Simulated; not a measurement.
Convergence test: the smearing width is varied and all else is held.
System: Al3Ru2 (I4/mmm, 5 atoms in the cell).
Method: DFT PBE, scalar-relativistic, plane waves, PAW; cutoff 420 eV, 16×16×16 k-mesh, cold smearing.
ΔE is the free energy less its value at the smallest setting, 0.01 eV.
Dashed lines or grey bands mark the tolerance: 1 meV/atom.
Values: 0.5 eV, 0.3 eV, 0.2 eV, 0.1 eV and 0.01 eV.

### How do the results converge (to 1 meV/atom and 0.1 GPa)?

The free energy is within 1 meV/atom of the smallest setting's value from 0.2 eV down. It is off by +15 meV/atom at 0.5 eV and +3.6 meV/atom at 0.3 eV. The pressure is within 0.1 GPa of the smallest setting's value from 0.2 eV down. It is 3.59 GPa at 0.5 eV, 3.82 GPa at 0.3 eV and 3.96 GPa at 0.01 eV.

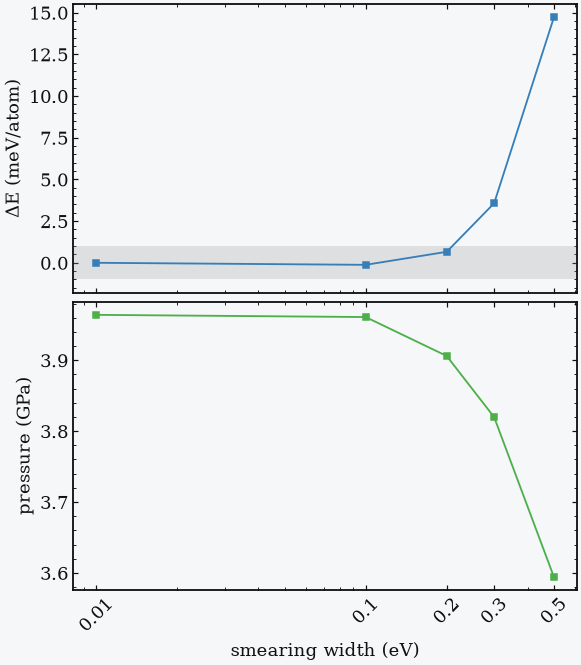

Time and hardware: 5 timed runs behind this (PBE single point; inputs of 5 atoms) needed 22 to 30 s of wall time each (median 27 s), on one thread of Intel Xeon at 2.7 GHz. The hosts were shared, so the times are rough. The program was a development build.
